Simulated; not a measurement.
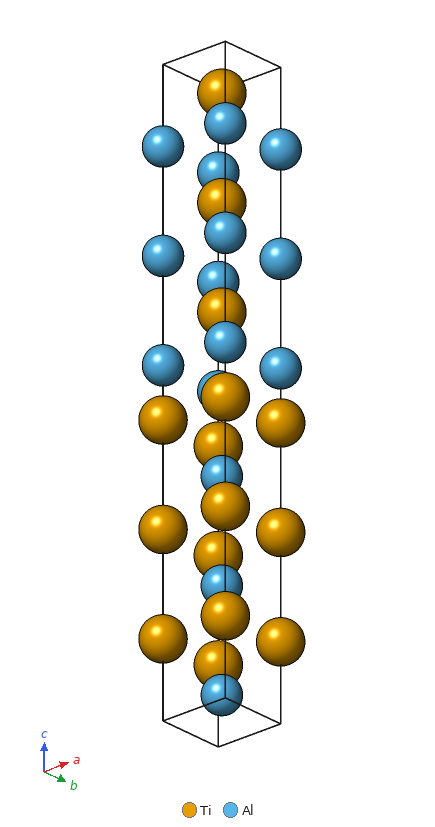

A spheres-only rendering, viewed from a general direction. The wireframe shows the conventional unit cell.

TiAl, space group I4mm (No. 107), a = 2.80 Å, b = 2.80 Å, c = 24.23 Å, α = 90.00°, β = 90.00°, γ = 90.00°.

All computed values are from the program, DFT PBEsol, scalar-relativistic, plane waves, PAW. Settings: plane-wave cutoff 420 eV, k-points about 0.11 Å⁻¹ apart, Gaussian smearing of 0.15 eV, no spin polarisation.

Question: How large a gap does the method give, if there is one?

Answer: No gap: in this calculation bands cross the Fermi level.

Question: What is the pressure at this volume?

Answer: The computed pressure is 8.0 GPa (compressed: it would expand). The stress isn't hydrostatic: its largest component is 28.2 GPa in size.

Provenance: a structure as deposited in the Crystallography Open Database. The cell was then strained or its atoms displaced on purpose. It was run through an electronic-structure code as a DFT input.

At this level of theory the run's own cell isn't at rest (compressed, at 8 GPa and forces up to 8.5 eV/Å), so its distances can differ from those at equilibrium, the more so the softer the solid.

Run time: a run of the PBEsol single point behind this (6 atoms in its input) took 35 s of wall time on 2 threads of Intel Xeon 6975P-C (Granite Rapids), with a peak memory of 1.3 GiB. Command: `dft run input.yaml --threads 2 --pin off --max-ram 5120MiB --backend cpu --events-out ev --progress --plain --runs-dir out`. The host was shared with other jobs. The program was a development build.
